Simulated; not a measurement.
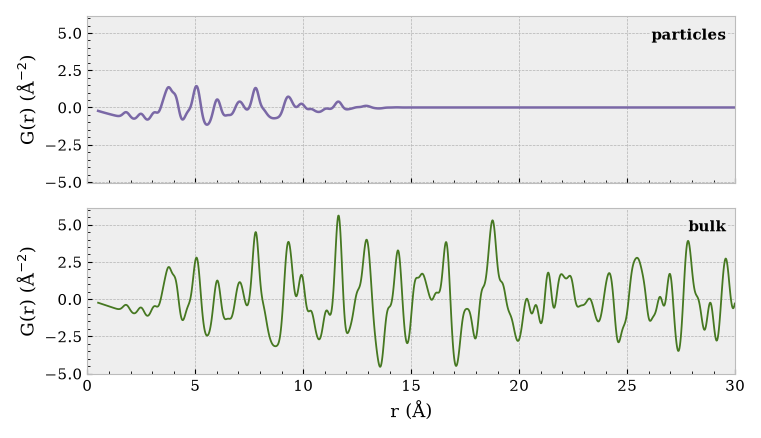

Simulated X-ray pair distribution function, G(r) = R(r)/r − 4πρ₀r, summed over the atomic distances of the structure with each pair weighted by the product of the atomic numbers (X-ray weights at Q = 0); every distance is a Gaussian of σ = 0.15 Å, for spherical particles of CsCuO with the bulk structure: the bulk G(r) is multiplied by the envelope of a sphere of diameter D, 1 − 3r/2D + r³/2D³, with no surface relaxation. The number density is 0.0383 atoms per Å³. Structure used: the geometry relaxed with the program, DFT, PAW plane waves, r2scan.

> How large are the particles?

About 15 Å (1.5 nm): the signal is half of the bulk amplitude at r ≈ 5.2 Å and vanishes at r = D, fading from view somewhat earlier.

> Roughly how many atoms does one particle hold?

About 68 (number density 0.0383 Å⁻³ times πD³/6).

The run behind this (12 atoms in its input) took 13 min of wall time on 2 threads of Arm Neoverse V2, with a peak memory of 2.1 GiB. The host was shared, so the time is rough. The program was a development build.
